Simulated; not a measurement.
# SiO2: symmetry broken, then relaxed

Aim: for SiO2, disturb the structure and relax it again and break the symmetry and see whether a relaxation comes back.

Computed with an electronic-structure code (DFT LDA, scalar-relativistic, plane waves, PAW, unless a step's input says otherwise).

4 further runs of the same task are left out: 4 set aside as unsound or not needed.

## (1) The structure to begin with

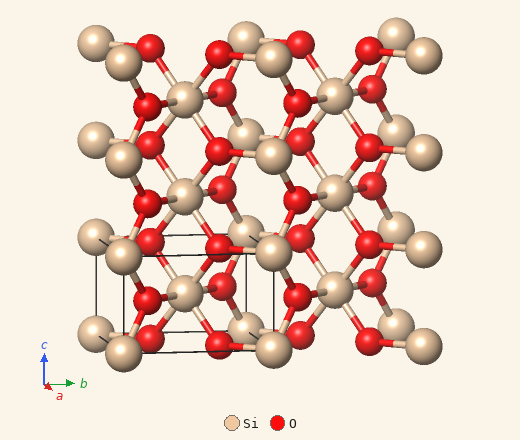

The starting structure, seen slightly off an axis (silicon light orange, oxygen red). 1×2×3 cells are drawn. Atoms on the faces are drawn again on the opposite ones.

Coordinates:

```
Si O
1.0
     4.15477    0.00000    0.00000
     0.00000    4.15477    0.00000
     0.00000    0.00000    2.66151
Si O
2 4
Direct
  0.50000 0.50000 0.50000
  0.00000 0.00000 0.00000
  0.69443 0.69443 0.00000
  0.19443 0.80557 0.50000
  0.30557 0.30557 0.00000
  0.80557 0.19443 0.50000
```

It goes back to an entry of the Materials Project, which need not be the stable form.

This cell was relaxed beforehand with the same method: volume 7.66 Å³/atom, gap on the mesh 5.81 eV.

## (2) The reference cell

The reference gives a free energy of -3445.4239 eV, pressure 0.00 GPa, largest force 0.001 eV/Å and gap on the mesh 5.81 eV. It was computed beforehand with the settings of the runs below.

## (3) Breaking the symmetry

Cell sheared at random, sigma 0.06, atoms nudged by 0.01 Å. Displacements in the unstrained cell, with the mean shift removed:

```
atom  ux (Å)  uy (Å)  uz (Å)
 Si1  -0.007   0.011   0.006
 Si2  -0.006  -0.026   0.008
  O3   0.010   0.011  -0.008
  O4  -0.006  -0.008   0.007
  O5   0.003   0.002  -0.010
  O6   0.005   0.010  -0.003
```

Strain (xx, yy, zz, yz, xz, xy; engineering shear): (-0.0436, 0.0266, 0.0170, -0.1521, 0.0899, -0.0613).

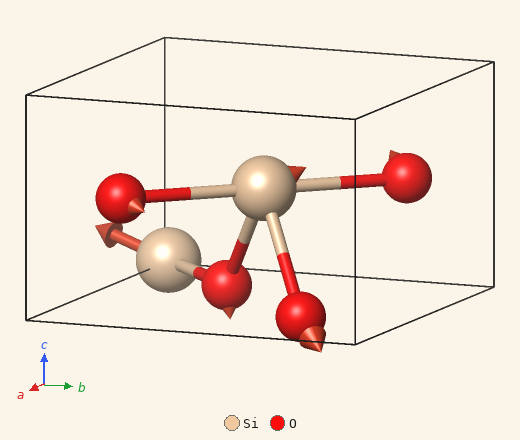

The displacements as arrows, enlarged. Each atom of the cell is drawn once.

## (4) The disturbed cell, one point

The input, input.yaml:

```yaml
crystal:
  lattice:
    - [3.9735501647, -0.1272456969, 0.1867200815]
    - [-0.1272456969, 4.2652809689, -0.3160536669]
    - [0.1196111478, -0.2024610398, 2.7067968863]
  atoms:
    - { symbol: Si, position: [0.4984045475, 0.5026417742, 0.5022846698] }
    - { symbol: Si, position: [-0.0014598626, -0.0063413923, 0.0028315202] }
    - { symbol: O, position: [0.6969200636, 0.6970583009, -0.003116056] }
    - { symbol: O, position: [0.192917319, 0.8036418381, 0.5026067518] }
    - { symbol: O, position: [0.3063498571, 0.3061678877, -0.0036333231] }
    - { symbol: O, position: [0.8068680754, 0.1968315914, 0.4990264373] }
basis:
  ecutwfc: 420
kpoints:
  mp_grid: { grid: [6, 6, 8] }
hamiltonian:
  xc: lda
scf:
  occupations: { method: gaussian, width: 0.05 }
output:
  forces: true
  stress: true
  eigenvalues: true
```

The run is started by

```console
> dft run input.yaml --threads 1 --pin off --max-ram 2560MiB --backend cpu --events-out ev --progress --plain --runs-dir out
```

The program printed (excerpt; [...] marks lines left out):

```text
Warning: RAYON_NUM_THREADS=1 ignored (pool sized by the plan → 1); use --threads N
[...]
Pseudopotentials: kind: paw
Pseudopotential: Si, paw, valence charge 4, recommended cutoff 420 eV (normal), Si.paw
Pseudopotential: O, paw, valence charge 6, recommended cutoff 420 eV (normal), O.paw
Functional definition: SPW92
[...]
Crystal: 6 atoms, lattice volume = 45.492 Å³
Basis set: ecut = 420 eV, 901 PW (Γ)
Bands: 22, of which v1, the nominal top of the filled ones, is band 16 counted from 1 (15 counted from 0)
Symmetry: 1 space group operations
Space group: P1 (ITA 1), of the structure as read, at distance tolerance 3.6e-5 Å
k-points: 148 of 288 (time reversal used)
[...]
  atom   1  Si     0.00677420    -0.58413966    -0.33912076
  atom   2  Si     0.26736151     1.25698729     0.24044285
  atom   3  O     -0.31670285    -0.34425745     0.42614163
  atom   4  O      0.92359858    -0.47174387    -0.91292495
  atom   5  O     -0.30829758    -0.08787739     0.08723585
  atom   6  O     -0.57273588     0.23103450     0.49821894
[...]
--- Stress (GPa, compression-positive) ---
       25.642517      16.573754     -24.382551
       16.573753       5.175797      35.751816
      -24.382554      35.751818       4.499540
  P = ⅓ Tr σ = 11.7726 GPa (117.726 kbar)
--- Band table (eV; the first three rows and the last of 148) ---
  k-point 0: bands = ["-11.9805", "-8.4193", "-7.7136", "-7.3798", "-0.3217", "3.6848", "4.0700", "4.3984", "5.2946", "5.6670", "6.7881", "7.7548", "8.2313", "9.7033", "10.2144", "10.9699", "15.7832", "17.0461", "17.3660", "18.7973", "21.5210"]
[...]
```

It took 19 s on 1 thread of Arm Neoverse V2, shared host; peak memory 0.39 GiB.

## (5) Relaxing from there

input.yaml, as its differences from that of step 4:

```diff
@@ -24 +24,6 @@
   eigenvalues: true
+relax:
+  adjacent_minimum: "off"
+  f_tol: 0.01
+  max_steps: 80
+  cell: { stress_tol: 0.1 }
```

The run is started by

```console
> dft run input.yaml --threads 1 --pin off --max-ram 2560MiB --backend cpu --events-out ev --progress --plain --runs-dir out
```

The program printed:

```text
Warning: RAYON_NUM_THREADS=1 ignored (pool sized by the plan → 1); use --threads N
Engine: dft, aarch64-unknown-linux-gnu
Pseudopotentials: kind: paw
Pseudopotential: Si, paw, valence charge 4, recommended cutoff 420 eV (normal), Si.paw
Pseudopotential: O, paw, valence charge 6, recommended cutoff 420 eV (normal), O.paw
Functional definition: SPW92
  exchange = slater_x
  correlation = pw_c
Crystal: 6 atoms, lattice volume = 45.492 Å³
Basis set: ecut = 420 eV, 901 PW (Γ)
Bands: 22, of which v1, the nominal top of the filled ones, is band 16 counted from 1 (15 counted from 0)
Symmetry: 1 space group operations
Space group: P1 (ITA 1), of the structure as read, at distance tolerance 3.6e-5 Å
k-points: 148 of 288 (time reversal used)
Non-local potential: Si, projectors of the file, l = 0: 2, l = 1: 2, l = 2: 2
Non-local potential: O, projectors of the file, l = 0: 2, l = 1: 2, l = 2: 1
PAW form: soft (Blöchl's): semilocal exchange-correlation on the pseudo side does not see the compensation charge
PAW frozen core: Si, regenerated for the run's functional, and the local potential with it (the file was generated under x = pbe(κ = 0.804, μ = 0.2195149727645171), c = pbe(β = 0.06672455060314922))
PAW frozen core: O, regenerated for the run's functional, and the local potential with it (the file was generated under x = pbe(κ = 0.804, μ = 0.2195149727645171), c = pbe(β = 0.06672455060314922))
PAW one-centre angular grid: Si, 110 points (default); XC on 64 Gauss nodes
PAW one-centre angular grid: O, 110 points (default); XC on 64 Gauss nodes
Initial density: superposition of atomic densities (neutral atoms: chi_scale 0, normalization atom), corrected by the library's trained network
Initial wavefunctions: pseudopotential atomic-orbital guess
Functional: x = slater, c = lda
SCF iter   1: F=—  HF=-3444.051950 eV  |F-HF|=—  |Δ(HF+E_count)|=         —  Δρ=1.49e-2  dr2=8.00e-2  ethr=1.77e-3  ⟨swp⟩=6.2  Hψ=18339  notcnv=0  defer=6
preconditioner: auto → none  [insulator: Δε(μ)=4.657 eV  Ē_g=18.216 eV  σ=0.050 eV  W_gap=1.00  n_scr=10 (ndim 8)  ℏωp=31.1 eV  f_vac=0.000  D(μ)=0.00/eV (n_scr^D=0)  ε∞_Penn≈3.9]
SCF iter   2: F=—  HF=-3444.028930 eV  |F-HF|=—  |Δ(HF+E_count)|=   2.30e-2  Δρ=5.75e-3  dr2=5.84e-3  ethr=2.50e-4  ⟨swp⟩=2.4  Hψ=6953  notcnv=0  defer=252
SCF iter   3: F=—  HF=-3444.026835 eV  |F-HF|=—  |Δ(HF+E_count)|=   2.09e-3  Δρ=1.92e-3  dr2=5.72e-4  ethr=1.83e-5  ⟨swp⟩=2.0  Hψ=5310  notcnv=0  defer=252
SCF iter   4: F=—  HF=-3444.026716 eV  |F-HF|=—  |Δ(HF+E_count)|=   1.19e-4  Δρ=7.16e-4  dr2=1.73e-4  ethr=1.79e-6  ⟨swp⟩=2.9  Hψ=5307  notcnv=0  defer=252
SCF iter   5: F=—  HF=-3444.026667 eV  |F-HF|=—  |Δ(HF+E_count)|=   4.89e-5  Δρ=6.86e-5  dr2=8.78e-7  ethr=5.41e-7  ⟨swp⟩=2.3  Hψ=4763  notcnv=0  defer=252
SCF iter   6: F=—  HF=-3444.026668 eV  |F-HF|=—  |Δ(HF+E_count)|=   1.16e-6  Δρ=1.86e-5  dr2=9.60e-8  ethr=3.13e-10  ⟨swp⟩=9.8  Hψ=17537  notcnv=0
SCF iter   7: F=-3444.026668 eV  HF=-3444.026668 eV  |F-HF|=5.31e-9  |Δ(HF+E_count)|=   2.14e-8  Δρ=6.63e-6  dr2=9.67e-9  ethr=3.00e-10  ⟨swp⟩=3.0  Hψ=12164  notcnv=0
SCF 1 converged in 7 iterations: F = -3444.026668 eV  dr2 = 9.67e-9
relax step   1: F+E_penalty+E_count = -3444.02666810 eV  Δ(F+E_penalty+E_count) = +0.000e0 eV  max|allowed force component| = 1.257e0 eV/Å  Δτ_max = 0.0000 Å  P = +11.773 GPa  Ω = 45.492 Å³  (7 SCF iters, dr2 threshold 1.00e-7 eV, accepted)
Crystal: 6 atoms, lattice volume = 46.191 Å³
Basis set: ecut = 420 eV, 897 PW (Γ)
Initial density: handed on by an earlier stage of this run
Initial wavefunctions: those handed on with the density
iter 1 solved again at ethr=1.49e-4 eV; its pass at ethr=3.10e-3 eV (dr2=4.77e-2 eV) is discarded
SCF iter   1: F=—  HF=-3444.938891 eV  |F-HF|=—  |Δ(HF+E_count)|=         —  Δρ=1.56e-2  dr2=4.83e-2  ethr=1.49e-4  ⟨swp⟩=1.1  Hψ=21358  notcnv=0
preconditioner: auto → none  [insulator: Δε(μ)=5.278 eV  Ē_g=18.459 eV  σ=0.050 eV  W_gap=1.00  n_scr=10 (ndim 8)  ℏωp=30.9 eV  f_vac=0.000  D(μ)=0.00/eV (n_scr^D=0)  ε∞_Penn≈3.8]
SCF iter   2: F=—  HF=-3444.923456 eV  |F-HF|=—  |Δ(HF+E_count)|=   1.54e-2  Δρ=6.79e-3  dr2=7.34e-3  ethr=1.49e-4  ⟨swp⟩=2.6  Hψ=6059  notcnv=0
SCF iter   3: F=—  HF=-3444.921540 eV  |F-HF|=—  |Δ(HF+E_count)|=   1.92e-3  Δρ=2.47e-3  dr2=1.46e-3  ethr=2.29e-5  ⟨swp⟩=2.1  Hψ=5273  notcnv=0
SCF iter   4: F=—  HF=-3444.921137 eV  |F-HF|=—  |Δ(HF+E_count)|=   4.03e-4  Δρ=4.11e-4  dr2=2.60e-5  ethr=4.58e-6  ⟨swp⟩=2.0  Hψ=5022  notcnv=0
SCF iter   5: F=—  HF=-3444.921140 eV  |F-HF|=—  |Δ(HF+E_count)|=   2.73e-6  Δρ=2.20e-4  dr2=1.43e-5  ethr=8.11e-8  ⟨swp⟩=2.0  Hψ=5445  notcnv=0
SCF iter   6: F=-3444.921136 eV  HF=-3444.921136 eV  |F-HF|=6.70e-8  |Δ(HF+E_count)|=   3.47e-6  Δρ=4.39e-5  dr2=2.97e-7  ethr=1.87e-9  ⟨swp⟩=5.1  Hψ=18063  notcnv=0
SCF 2 converged in 6 iterations: F = -3444.921136 eV  dr2 = 2.97e-7
relax step   2: F+E_penalty+E_count = -3444.92113601 eV  Δ(F+E_penalty+E_count) = -8.945e-1 eV  max|allowed force component| = 1.385e0 eV/Å  Δτ_max = 0.0518 Å  P = +1.712 GPa  Ω = 46.191 Å³  energy of the carried Pulay correction = -5.906e-3 eV  (6 SCF iters, dr2 threshold 6.00e-7 eV, accepted)
Crystal: 6 atoms, lattice volume = 45.490 Å³
Basis set: ecut = 420 eV, 899 PW (Γ)
iter 1 solved again at ethr=1.69e-4 eV; its pass at ethr=3.10e-3 eV (dr2=5.42e-2 eV) is discarded
SCF iter   1: F=—  HF=-3445.346316 eV  |F-HF|=—  |Δ(HF+E_count)|=         —  Δρ=1.32e-2  dr2=5.54e-2  ethr=1.69e-4  ⟨swp⟩=1.1  Hψ=20868  notcnv=0
preconditioner: auto → none  [insulator: Δε(μ)=5.918 eV  Ē_g=18.869 eV  σ=0.050 eV  W_gap=1.00  n_scr=10 (ndim 8)  ℏωp=31.1 eV  f_vac=0.000  D(μ)=0.00/eV (n_scr^D=0)  ε∞_Penn≈3.7]
SCF iter   2: F=—  HF=-3445.326248 eV  |F-HF|=—  |Δ(HF+E_count)|=   2.01e-2  Δρ=5.58e-3  dr2=7.39e-3  ethr=1.69e-4  ⟨swp⟩=2.9  Hψ=5982  notcnv=0  defer=1
SCF iter   3: F=—  HF=-3445.323943 eV  |F-HF|=—  |Δ(HF+E_count)|=   2.31e-3  Δρ=1.91e-3  dr2=1.10e-3  ethr=2.31e-5  ⟨swp⟩=2.3  Hψ=5481  notcnv=0  defer=1
SCF iter   4: F=—  HF=-3445.323608 eV  |F-HF|=—  |Δ(HF+E_count)|=   3.35e-4  Δρ=3.90e-4  dr2=3.34e-5  ethr=3.45e-6  ⟨swp⟩=2.0  Hψ=4994  notcnv=0  defer=1
SCF iter   5: F=—  HF=-3445.323604 eV  |F-HF|=—  |Δ(HF+E_count)|=   4.35e-6  Δρ=1.92e-4  dr2=1.04e-5  ethr=1.04e-7  ⟨swp⟩=2.0  Hψ=5236  notcnv=0  defer=1
SCF iter   6: F=-3445.323601 eV  HF=-3445.323601 eV  |F-HF|=1.79e-7  |Δ(HF+E_count)|=   2.30e-6  Δρ=5.33e-5  dr2=4.99e-7  ethr=1.87e-9  ⟨swp⟩=4.9  Hψ=16701  notcnv=0
SCF 3 converged in 6 iterations: F = -3445.323601 eV  dr2 = 4.99e-7
relax step   3: F+E_penalty+E_count = -3445.32360109 eV  Δ(F+E_penalty+E_count) = -4.025e-1 eV  max|allowed force component| = 9.340e-1 eV/Å  Δτ_max = 0.0216 Å  P = +2.363 GPa  Ω = 45.490 Å³  energy of the carried Pulay correction = +1.406e-5 eV  (6 SCF iters, dr2 threshold 6.00e-7 eV, accepted)
[... from here on, the SCF cycles and remarks between the steps are left out ...]
relax step   4: F+E_penalty+E_count = -3445.37419313 eV  Δ(F+E_penalty+E_count) = -5.059e-2 eV  max|allowed force component| = 2.456e-2 eV/Å  Δτ_max = 0.0464 Å  P = -0.527 GPa  Ω = 45.784 Å³  energy of the carried Pulay correction = -2.478e-3 eV  (6 SCF iters, dr2 threshold 6.00e-7 eV, accepted)
relax step   5: F+E_penalty+E_count = -3445.37487645 eV  Δ(F+E_penalty+E_count) = -6.833e-4 eV  max|allowed force component| = 8.613e-3 eV/Å  Δτ_max = 0.0014 Å  P = +0.056 GPa  Ω = 45.725 Å³  energy of the carried Pulay correction = -1.984e-3 eV  (4 SCF iters, dr2 threshold 6.00e-7 eV, accepted)
relax step   6: F+E_penalty+E_count = -3445.42107088 eV  Δ(F+E_penalty+E_count) = -4.619e-2 eV  max|allowed force component| = 9.765e-3 eV/Å  Δτ_max = 0.0000 Å  P = +1.452 GPa  Ω = 45.725 Å³  stress off target by 2.84e0 GPa  SCF on the basis re-selected at this cell (its energy is not comparable with the rows above)  (7 SCF iters)
relax step   7: F+E_penalty+E_count = -3445.42201836 eV  Δ(F+E_penalty+E_count) = -9.475e-4 eV  max|allowed force component| = 2.591e-3 eV/Å  Δτ_max = 0.0063 Å  P = +0.085 GPa  Ω = 45.926 Å³  energy of the carried Pulay correction = -1.876e-3 eV  (5 SCF iters, dr2 threshold 6.00e-7 eV, accepted)
relax step   8: F+E_penalty+E_count = -3445.42189873 eV  Δ(F+E_penalty+E_count) = +1.196e-4 eV  max|allowed force component| = 2.329e-4 eV/Å  Δτ_max = 0.0003 Å  P = +0.002 GPa  Ω = 45.939 Å³  energy of the carried Pulay correction = -2.000e-3 eV  (5 SCF iters, dr2 threshold 2.71e-8 eV, accepted)
relax step   9: F+E_penalty+E_count = -3445.42398374 eV  Δ(F+E_penalty+E_count) = -2.085e-3 eV  max|allowed force component| = 3.239e-4 eV/Å  Δτ_max = 0.0000 Å  P = +0.029 GPa  Ω = 45.939 Å³  stress off target by 1.02e-1 GPa  SCF on the basis re-selected at this cell (its energy is not comparable with the rows above)  (4 SCF iters)
relax step  10: F+E_penalty+E_count = -3445.42394259 eV  Δ(F+E_penalty+E_count) = +4.115e-5 eV  max|allowed force component| = 1.215e-4 eV/Å  Δτ_max = 0.0005 Å  P = -0.000 GPa  Ω = 45.944 Å³  energy of the carried Pulay correction = -4.664e-5 eV  (4 SCF iters, dr2 threshold 2.63e-8 eV, accepted)
iter 1 solved again at ethr=1.42e-7 eV; its pass at ethr=3.10e-3 eV (dr2=4.55e-5 eV) is discarded
SCF iter   1: F=—  HF=-3445.423933 eV  |F-HF|=—  |Δ(HF+E_count)|=         —  Δρ=5.51e-6  dr2=2.31e-9  ethr=1.42e-7  ⟨swp⟩=3.0  Hψ=26756  notcnv=0
eigensolver tolerance schedule: the retry pair's looser diagonalisation over-reported the residual by 19707.64 of it (diagonalisation noise at 9.43 of the residual, at the tolerance the schedule requests for it); recorded, not acted on — ethr = c·dr2/N_el stays at c = 1.0e-1
SCF iter   2: F=—  HF=-3445.423934 eV  |F-HF|=—  |Δ(HF+E_count)|=   1.17e-6  Δρ=2.64e-6  dr2=5.47e-10  ethr=7.22e-12  ⟨swp⟩=3.1  Hψ=7226  notcnv=0
SCF iter   3: F=-3445.423934 eV  HF=-3445.423934 eV  |F-HF|=1.03e-10  |Δ(HF+E_count)|=  2.31e-10  Δρ=1.17e-6  dr2=2.13e-10  ethr=1.00e-12  ⟨swp⟩=6.8  Hψ=14421  notcnv=0
SCF 11 converged in 3 iterations: F = -3445.423934 eV  dr2 = 2.13e-10
relax step  11: F+E_penalty+E_count = -3445.42393440 eV  Δ(F+E_penalty+E_count) = +8.182e-6 eV  max|allowed force component| = 1.214e-4 eV/Å  Δτ_max = 0.0000 Å  P = +0.001 GPa  Ω = 45.944 Å³  stress off target by 5.87e-3 GPa  SCF on the basis re-selected at this cell (its energy is not comparable with the rows above)  (3 SCF iters)
basis re-selected at this cell: Δ(F+E_penalty+E_count) = +8.182e-6 eV, ΔP = +0.001 GPa vs the last step (what re-selecting the basis moved, of the pressure what is left beyond the Pulay correction that the steps carried, after the strain that the cell walked since its last selection, with what the two solves' SCF thresholds leave and, on support functions, any second-order correction that the steps lacked; it is no measure of the basis error at this ecutwfc). This SCF's stress stands 5.87e-3 GPa from its target on what of the cell is left free (relax.cell.stress_tol is 1.00e-1 GPa) and its largest allowed force component is 1.21e-4 eV/Å (relax.f_tol is 1.00e-2 eV/Å): within both
SCF converged after 3 iterations
Free energy (F): -3445.423934 eV
Harris-Foulkes:  -3445.423934 eV  (|F-HF|=1.03e-10)
Internal energy: -3445.423934 eV  (E = F + TS)
E sigma→0 (E₀):  -3445.423934 eV
Fermi energy:    13.421923 eV
--- Per-component energies (eV) ---
  E_band       = 62.885686
  E_kinetic    = 812.645860
  E_local      = -1209.557192  (includes V_loc(G=0)·N_el)
  E_nonlocal   = 246.865868
  E_hartree    = 424.422071
  E_xc         = -407.027332
  E_vxc        = -477.425938  (∫ρ·V_xc dr)
  E_paw        = -1565.422611  (= ΣΔE_a)
  E_vpaw       = -158.497377  (= ΣTr[D̂ρ^β])
  E_aug_tail   = 0.010284  (compensation charges beyond the density's cutoff)
  E_ewald      = -1747.917230
  E_core_change = 0.556347  (= ΣΔE_core)
  E_smearing   = -0.000000  (= −TS)
  E_closure    = -0.000000  (closes the sum)
  Σ components = -3445.423934   (vs F -3445.423934, Δ=0.00e0)
--- Forces (eV/Å), atoms counted from 1 ---
  atom   1  Si    -0.00000229    -0.00000641    -0.00008606
  atom   2  Si    -0.00000262    -0.00000595    -0.00012141
  atom   3  O     -0.00010967     0.00000740     0.00002332
  atom   4  O     -0.00009963     0.00000998     0.00004713
  atom   5  O      0.00011555     0.00000688     0.00007641
  atom   6  O      0.00009874    -0.00001185     0.00006060
  max |Σ_I F_I| component: 6.97e-8 eV/Å
--- Stress (GPa, compression-positive) ---
        0.005389       0.000222      -0.001700
        0.000222      -0.003448       0.001778
       -0.001699       0.001776      -0.000209
  P = ⅓ Tr σ = 0.0006 GPa (0.006 kbar)
--- Band table (eV; the first three rows and the last of 148) ---
  k-point 0: bands = ["-12.0304", "-8.2200", "-8.2198", "-7.9499", "-0.5026", "3.9447", "3.9452", "4.0082", "4.9736", "5.3040", "7.2961", "7.2962", "7.9624", "9.6103", "9.6105", "10.5174", "16.3264", "16.9807", "18.9131", "18.9136", "21.2893", "21.9995"]
  k-point 1: bands = ["-11.8164", "-8.1095", "-8.1093", "-7.9268", "-0.4300", "4.1205", "4.1210", "4.2414", "4.4058", "4.9960", "6.5968", "6.5969", "7.2667", "9.4521", "9.4524", "10.3160", "17.0270", "18.0993", "19.8086", "19.8091", "20.6085", "22.8097"]
  k-point 2: bands = ["-11.2005", "-7.9750", "-7.8239", "-7.8237", "-0.2736", "3.5641", "3.8911", "4.6064", "4.6069", "4.9202", "5.1770", "5.1773", "6.0939", "8.9560", "8.9562", "9.6759", "18.0890", "20.2562", "20.5133", "21.7014", "21.7020", "23.9299"]
  k-point 147: bands = ["-8.8373", "-8.8373", "-7.6213", "-7.6213", "-0.4569", "-0.4569", "2.1062", "2.1062", "5.9272", "5.9273", "5.9273", "5.9273", "8.7197", "8.7197", "8.9143", "8.9144", "17.7100", "17.7100", "21.4086", "21.4086", "22.0002", "22.0002"]
--- Relaxed structure (8 steps of the walk, 8 accepted, 3 SCFs on fresh bases) ---
  F+E_penalty+E_count = -3445.42393440 eV   max|allowed force component| = 1.214e-4 eV/Å   (the final SCF, on the basis selected at the relaxed cell)
  cell:  # Å, volume = 45.9439 Å³
    - [4.1547420173408875, -4.374052524434152e-6, 1.1947090179792452e-5]
    - [1.1076524479517597e-6, 4.1549454431131405, -5.081098139958495e-6]
    - [9.758006163623767e-6, -1.5545861754256984e-5, 2.66144878132854]
  atoms:
    - { symbol: Si, position: [0.49999999439098197, 0.5000000526790183, 0.5000007451995673] }
    - { symbol: Si, position: [2.6972341250023176e-8, 7.592734057630263e-8, 1.4429216763454806e-6] }
    - { symbol: O, position: [0.6944352999322112, 0.6944059586447241, -1.0224822993048262e-7] }
    - { symbol: O, position: [0.1944351566116823, 0.8055938255830425, 0.4999988729784096] }
    - { symbol: O, position: [0.3055646939669385, 0.3055939074415062, -1.161211783978195e-6] }
    - { symbol: O, position: [0.8055648281258447, 0.194406179724368, 0.5000002023603601] }
```

Run time: 3.3 min. Hardware: 1 thread of Arm Neoverse V2, shared host; peak memory 0.42 GiB.

Step by step:

```
step  energy from step 1 (eV/cell)  largest force component (eV/Å)  pressure (GPa)  volume (Å³)
   1                        0.0000                          1.2570           11.77        45.49
   2                       -0.8945                          1.3846            1.71        46.19
   3                       -1.2969                          0.9340            2.36        45.49
   4                       -1.3475                          0.0246           -0.53        45.78
   5                       -1.3482                          0.0086            0.06        45.73
   6                       -1.3944                          0.0098            1.45        45.73
   7                       -1.3954                          0.0026            0.08        45.93
   8                       -1.3952                          0.0002            0.00        45.94
   9                       -1.3973                          0.0003            0.03        45.94
  10                       -1.3973                          0.0001            0.00        45.94
  11                       -1.3973                          0.0001            0.00        45.94
```

Step 1 is the start. Steps 6, 9, 11 each repeat the geometry before them on a plane-wave basis chosen anew, so the energy can jump there without any move.

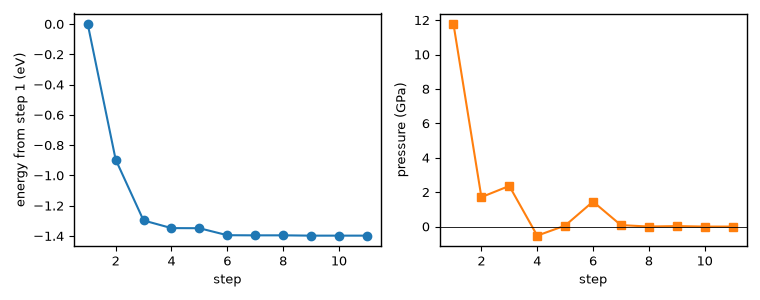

Energy and pressure along the relaxation.

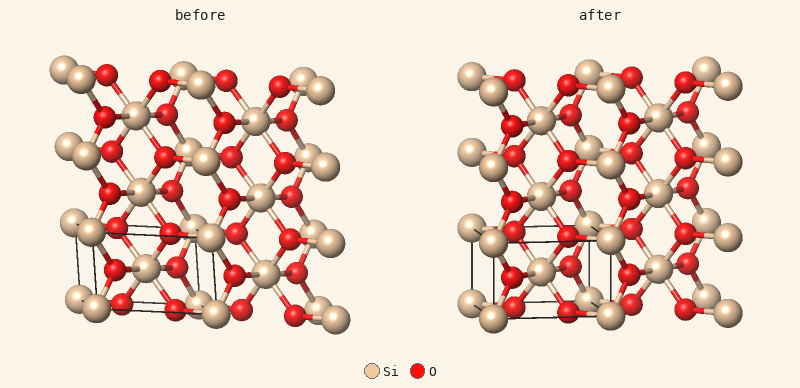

Before and after, at one scale.

|  | before | after | change |
| --- | --- | --- | --- |
| a (Å) | 3.980 | 4.155 | +4.4 % |
| b (Å) | 4.279 | 4.155 | -2.9 % |
| c (Å) | 2.717 | 2.661 | -2.0 % |
| α (°) | 98.58 | 90.00 | -8.7 % |
| β (°) | 84.66 | 90.00 | +6.3 % |
| γ (°) | 93.73 | 90.00 | -4.0 % |
| volume (Å³/atom) | 7.58 | 7.66 | +1.0 % |
| shortest distance (Å) | 1.632 | 1.754 | +7.5 % |
| space group (0.01 Å) | P1 | P4_2/mnm | changed |

(Part 1 of 3 ends here.)
